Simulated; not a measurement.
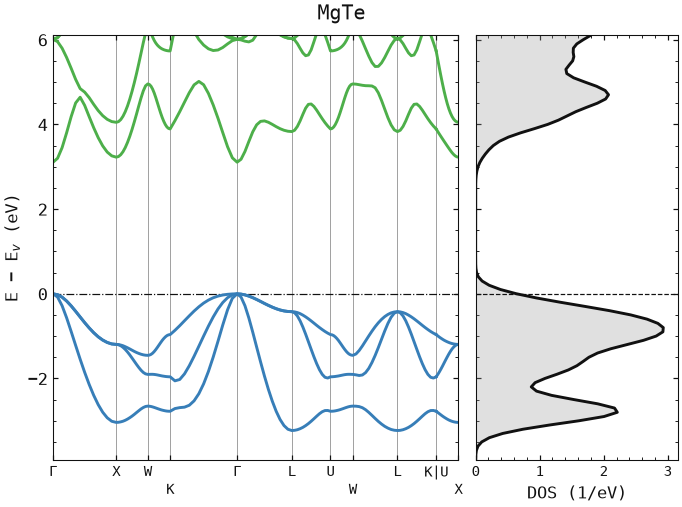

Band structure and density of states. Energies are counted from the top of the valence band. The DOS curve is built from the levels of the k mesh with Gaussians 0.55 eV wide, which also blur the band edges; ripples of that width can come from the mesh.

System: zincblende MgTe, space group F-43m, 2 atoms in the primitive cell; cubic a = 6.464 Å.

Level of theory: r2SCAN, built-in PAW, no spin polarisation, no spin-orbit coupling, 7×7×7 k mesh, 500 eV cutoff, Fermi-Dirac smearing of 0.05 eV.

Question: Read off the fundamental gap and say whether it is direct.

Answer: A wide-gap semiconductor or insulator. The gap along this path is 3.11 eV and direct: both edges lie at Γ.

Question: How many bands meet at the valence-band top?

Answer: Three bands meet at the valence-band top at Γ: it is triply degenerate (spin aside).

Spin-orbit coupling is left out, which matters for Te. The PAW data sets were made with another functional. LDA, GGA and most meta-GGA functionals understate gaps. The usual form of MgTe is wurtzite or NiAs-type.

The r2SCAN band structure behind this (2 atoms in its input) took 15 s of wall time on 2 threads of Arm Neoverse V2, with a peak memory of 0.52 GiB. The command was `dft run input.yaml --threads 2 --pin off --max-ram 5632MiB --backend cpu --events-out ev --progress --plain --runs-dir out`. The host was shared with other jobs. The program was a development build.
